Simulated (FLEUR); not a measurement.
## Energy of Si along an even scaling of the cell

System: Si (Fd-3m, 2 atoms in the cell).
Method: Kohn-Sham DFT of a periodic cell, revPBE, all-electron, no spin polarisation (FLEUR MaX-R8.1 (patched build s14)).

The 5 runs differ only in the geometry, by an even scaling of the cell at fixed fractional positions. The structure derives from a Materials Project entry.

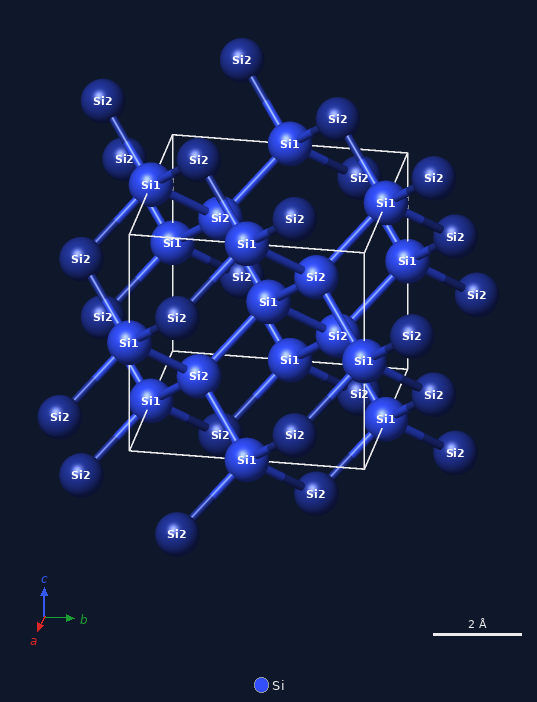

Figure 1. The structure of run 3 (ball-and-stick view of the cell 4 times as large as that of the calculation, set on its symmetry axes, seen at an oblique angle; neighbours outside the cell are drawn fainter; atoms are numbered from 1 in the order of the input).

## Input of run 3
```
<?xml version="1.0" encoding="UTF-8" standalone="no"?>
<fleurInput fleurInputVersion="0.39">
   <comment>
      Si                                                                                                  
   </comment>
   <calculationSetup>
      <cutoffs Kmax="4.15" Gmax="12.9" GmaxXC="12.9" numbands="0"/>
      <scfLoop itmax="60" minDistance="0.00001" maxIterBroyd="15" imix="Anderson" alpha="0.05" precondParam="0.0" spinf="2.0"/>
      <coreElectrons ctail="T" frcor="F" kcrel="0" coretail_lmax="0"/>
      <xcFunctional name="rpbe" relativisticCorrections="F"/>
      <magnetism jspins="1"/>
      <soc l_soc="F" theta="0.0" phi="0.0" spav="F"/>
      <expertModes spex="0" secvar="F"/>
      <geometryOptimization l_f="F" forcealpha="1.0" forcemix="BFGS" epsdisp="0.00001" epsforce="0.00001"/>
      <ldaU l_linMix="F" mixParam="0.05" spinf="1.0"/>
   </calculationSetup>
   <cell>
      <bzIntegration valenceElectrons="24.0" mode="hist" fermiSmearingEnergy="0.00183747">
         <kPointListSelection listName="default-1"/>
         <!-- k-points included here -->
         <xi:include xmlns:xi="http://www.w3.org/2001/XInclude" href="kpts.xml"> </xi:include>
      </bzIntegration>
      <!-- symmetry operations included here -->
      <xi:include xmlns:xi="http://www.w3.org/2001/XInclude" href="sym.xml"> </xi:include>
      <bulkLattice scale="1.0000000000">
         <bravaisMatrix>
            <row-1>    0.0000000000000000     5.1435532944025564     5.1435532944025564</row-1>
            <row-2>    5.1435532944025564     0.0000000000000000     5.1435532944025564</row-2>
            <row-3>    5.1435532944025564     5.1435532944025564     0.0000000000000000</row-3>
         </bravaisMatrix>
      </bulkLattice>
   </cell>
   <atomSpecies>
      <species name="Silicon (Si)" element="Si" atomicNumber="14">
         <mtSphere radius="2.0" gridPoints="681" logIncrement="0.017"/>
         <atomicCutoffs lmax="8" lnonsphr="6"/>
         <electronConfig flipSpins="F">
            <coreConfig>(1s1/2)</coreConfig>
            <valenceConfig>(2s1/2) (2p1/2) (2p3/2) (3s1/2) (3p1/2) (3p3/2)</valenceConfig>
            <stateOccupation state="(3p1/2)" spinUp="0.333333" spinDown="0.333333"/>
            <stateOccupation state="(3p3/2)" spinUp="0.666667" spinDown="0.666667"/>
         </electronConfig>
         <energyParameters s="3" p="3" d="3" f="4"/>
         <lo type="SCLO" l="0" n="2" eDeriv="0"/>
         <lo type="SCLO" l="1" n="2" eDeriv="0"/>
         <lo type="SCLO" l="2" n="3" eDeriv="2"/>
         <lo type="SCLO" l="3" n="4" eDeriv="2"/>
      </species>
   </atomSpecies>
   <atomGroups>
      <atomGroup species="Silicon (Si)">
         <relPos label="                   1">3.000/8.000 3.000/8.000 3.000/8.000</relPos>
         <relPos label="                   2">-3.000/8.000 -3.000/8.000 -3.000/8.000</relPos>
         <force calculate="T" relaxXYZ="TTT"/>
      </atomGroup>
   </atomGroups>
   <output dos="F" band="F" slice="F">
      <checks vchk="F" cdinf="F"/>
      <bandDOS minEnergy="-.5*Htr" maxEnergy="0.5*Htr" sigma="0.015" storeEVData="T"/>
      <vacuumDOS vacdos="F" integ="F" star="F" nstars="0" locx1="0.0" locy1="0.0" locx2="0.0" locy2="0.0" nstm="0" tworkf="0.0"/>
      <unfoldingBand unfoldBand="F" supercellX="1" supercellY="1" supercellZ="1"/>
      <plotting iplot="0" polar="F">
         <plot TwoD="T" vec1="  1.0  0.0  0.0" vec2="  0.0  1.0  0.0" vec3="  0.0  0.0  1.0" zero="  0.0  0.0  0.0" file="plot"/>
      </plotting>
      <chargeDensitySlicing numkpt="0" minEigenval="0.0" maxEigenval="0.0" nnne="0" pallst="F"/>
      <specialOutput eonly="F"/>
      <magneticCircularDichroism mcd="F" energyLo="-10.0" energyUp="0.0"/>
   </output>
  <!-- We include the file relax.xml here to enable relaxations (see documentation) -->
  <xi:include xmlns:xi="http://www.w3.org/2001/XInclude" href="relax.xml"> <xi:fallback/> </xi:include>
</fleurInput>
```

Command:
```bash
inpgen -f crystal.txt -profile fastHighL; fleur
```

Lattice vectors (Å) and fractional positions of run 3:
```
   0.000000    2.721851    2.721851
   2.721851    0.000000    2.721851
   2.721851    2.721851    0.000000
Si  0.500000  0.500000  0.500000
Si  0.750000  0.750000  0.750000
```

Run 4 has the same physical settings and fractional positions; its lattice vectors (Å) are:
```
   0.000000    2.757669    2.757669
   2.757669    0.000000    2.757669
   2.757669    2.757669    0.000000
```

## Results, with one run withheld

| run | volume per atom (Å³) | free energy per atom, from the lowest run given (meV) | gap on the mesh (eV) |
| --- | --- | --- | --- |
| 1 | 18.955 | 43.10 | 0.56 |
| 2 | 19.358 | 22.96 | 0.60 |
| 3 | 20.165 | 0.00 | 0.67 |
| 4 | 20.971 | ? | ? |
| 5 | 21.375 | 0.96 | 0.76 |

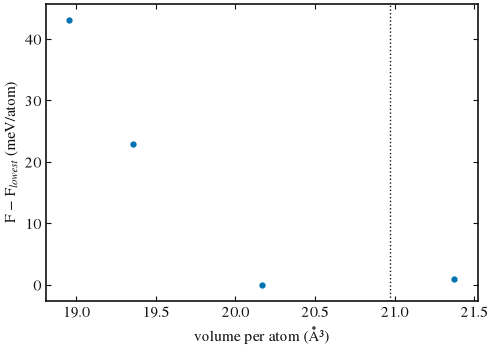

Figure 2. Free energy per atom of the runs given; the dotted line marks run 4.

Estimate the energy of run 4 from the others.

A quadratic polynomial in V^(−2/3) (the Birch–Murnaghan form), fitted to the 4 runs given, misses them by at most 0.03 meV per atom. With x = V^(−2/3) − 0.13605 Å⁻², it reads F = 4.5523 + 5037.9 x + 7.1783e+05 x² (meV per atom). At run 4 it gives −3.51 meV per atom, and the run itself gives −3.47. The fit has its minimum at 20.724 Å³ per atom, where V d²F/dV² gives 86.7 GPa: the bulk modulus at this level, since symmetry fixes the shape and the positions. The gap on the mesh goes, without turning, from 0.56 eV in run 1 to 0.76 eV in run 5; run 4 has 0.73 eV. These are gaps of this functional on this mesh, which can miss the band edges; they aren't the measured gap.

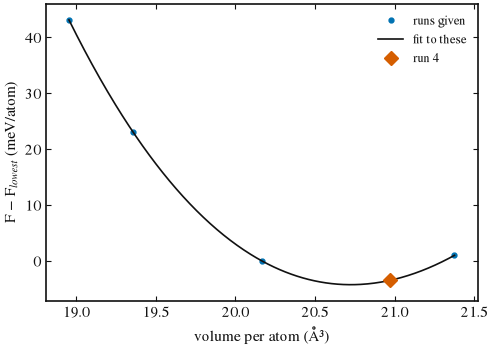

Figure 3. The fit and the withheld run.

## Output (run 4)
```
Welcome to FLEUR        (www.flapw.de)
      MaX-Release 8.1          (www.max-centre.eu)

 ========== k-point set info ==========
 Selected k-point list: default-1
 k-point list type: mesh
 8 x 8 x 8
 Number of k points: 29

 ------------Calculation Setup---------------------------
 Number of OMP-threads    :            1
 Number of basis functions:          416
 Approximate size of matrices (H+S) per k-point:         0.003 GB
 --------------------------------------------------------

 Iteration:     1   Distance:       7.29666934 me/bohr^3

 Iteration:     2   Distance:       6.89536953 me/bohr^3

 Iteration:     3   Distance:       0.72717798 me/bohr^3

 Iteration:     4   Distance:       0.44678970 me/bohr^3

 Iteration:     5   Distance:       0.17791723 me/bohr^3

 Iteration:     6   Distance:       0.01499704 me/bohr^3

 Iteration:     7   Distance:       0.01480525 me/bohr^3

 Iteration:     8   Distance:       0.00180036 me/bohr^3

 Iteration:     9   Distance:       0.00270025 me/bohr^3

 Iteration:    10   Distance:       0.00034774 me/bohr^3

 Iteration:    11   Distance:       0.00004992 me/bohr^3

 Iteration:    12   Distance:       0.00001124 me/bohr^3

 Iteration:    13   Distance:       0.00000089 me/bohr^3

 ********************************************************************
 Run finished successfully
 Stop message:
   all done
 ********************************************************************
```

Cost: 5 timed runs behind this (revPBE equation of state; inputs of 2 atoms) took 8.5 to 11 s of wall time each (median 10 s), on one thread of Intel Xeon Platinum 8581C (Emerald Rapids). The hosts were shared with other jobs, which can slow a run.
